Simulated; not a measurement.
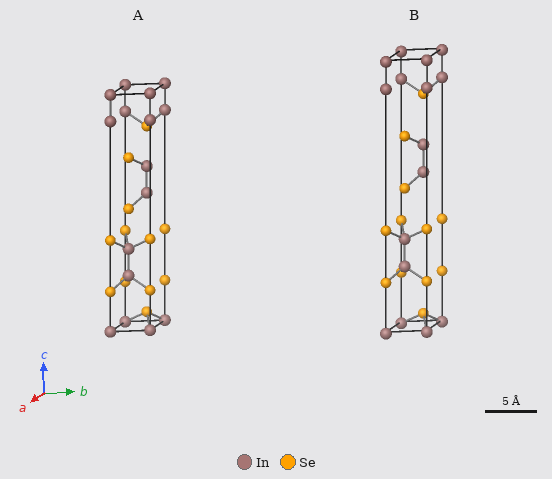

Two geometries of crystalline InSe (set up in R3m), drawn at one scale. One is the start of a relaxation, the other its converged end. Style: ball-and-stick. Shown: the conventional cell (3 times the calculation's cell), slightly off an axis. Lengths and directions refer to the drawn axes.

These are results of DFT PBE, scalar-relativistic, plane waves, PAW, not measurements. Settings: plane-wave cutoff 420 eV; k-point mesh 12 × 12 × 12; occupations gaussian; smearing width 0.01 eV; no spin polarisation; cell and atoms relaxed; force threshold 0.001 eV/Å; at most 60 steps.

> Which geometry has the lower energy?

Structure B is the relaxed one. Case: relaxed under PBE. The largest moves relative to the cell, 0.34 Å, are those of Se atoms. Largest moves by element: Se 0.34 Å, In 0.16 Å. Cell: a = b 3.973 → 4.087 Å (+2.9 %), c 24.389 → 27.974 Å (+14.7 %). Volume +21.4 %. Near-neighbour distances that change, for instance: In–In 2.742 → 2.826 Å, In–Se 2.620 → 2.681 Å. The space group stays R3m (No. 160). The energy falls by 45.5 meV per atom in 12 accepted moves (14 points after the start). The largest force component goes from 0.29 to 0.00061 eV/Å. Pressure: 4.63 GPa at the start and 0.00 GPa at the end. At 2 points the geometry stayed and the basis and grid were re-selected for the new cell (energy shift of 1.0 meV per atom at most each time). Cost: 5.3 min on 2 threads of Intel(R) Xeon(R) 6975P-C (Granite Rapids), on a shared host, peak memory 0.96 GiB.

Limits of the set-up: without a dispersion correction the spacing of layers or molecules that only dispersion holds together is unreliable.
